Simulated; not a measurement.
Structure data:

```yaml
crystal:
  lattice:
    - [5.05479, 0.00000, 0.00000]
    - [0.00000, 3.58012, 0.00000]
    - [-1.10068, 0.00000, 8.83082]
  atoms:
    - { symbol: Hf, position: [0.28384, 0.75000, 0.65642] }
    - { symbol: Hf, position: [0.71616, 0.25000, 0.34358] }
    - { symbol: S, position: [0.88155, 0.75000, 0.16600] }
    - { symbol: S, position: [0.11845, 0.25000, 0.83400] }
    - { symbol: S, position: [0.23788, 0.25000, 0.44535] }
    - { symbol: S, position: [0.76212, 0.75000, 0.55465] }
    - { symbol: S, position: [0.53216, 0.25000, 0.82989] }
    - { symbol: S, position: [0.46784, 0.75000, 0.17011] }
```

> Interpret the file: composition, symmetry and coordination.

Chemical formula HfS₃. The lattice is primitive monoclinic and the space group P2_1/m (No. 11). It has 8 atoms to the cell (2 Hf, 6 S). About every Hf there are eight S at 2.58 to 2.68 Å. S takes three kinds of site: 2e with two Hf and one S in a trigonal pyramidal arrangement (2.59 Å to Hf, 2.10 Å to S); 2e with four Hf at 2.58 to 2.68 Å; 2e with two Hf and one S in a trigonal pyramidal arrangement (2.59 Å to Hf, 2.10 Å to S). Not all metal-metal contacts are counted. The bonds build HfS3 layers parallel to (001).

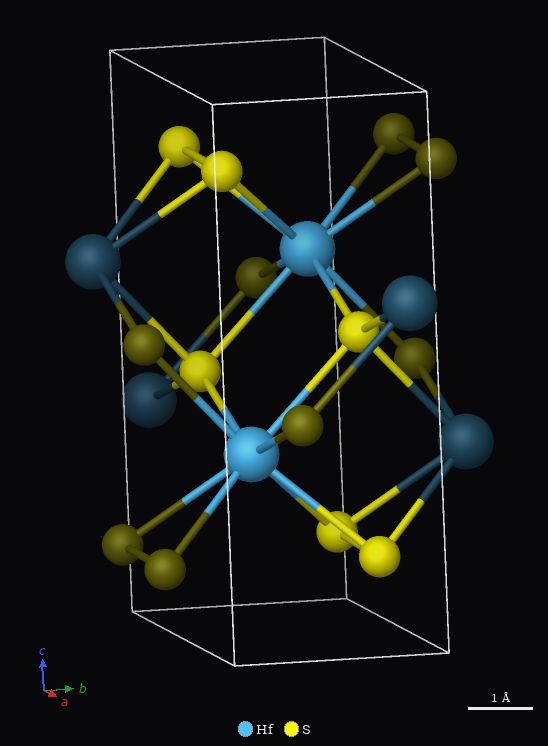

A ball-and-stick picture of a crystal structure, seen slightly off an axis. The parallelepiped is the conventional unit cell. The first bonded neighbours in the surrounding cells are also shown, in fainter colours.

Starting structure: a structure listed in the Materials Project. Cell shown after relaxation with DFT PBE+D3(BJ), scalar-relativistic, plane waves, PAW.

Cost: a run of the PBE+D3(BJ) cell relaxation behind this (8 atoms in its input) took 2.4 min on 2 threads of Intel Xeon Platinum 8375C (Ice Lake). Launch command: `dft run input.yaml --threads 2 --pin off --max-ram 4096MiB --backend cpu --events-out ev --progress --plain --runs-dir out`. The host was shared, so the time is rough. The program was a development build.
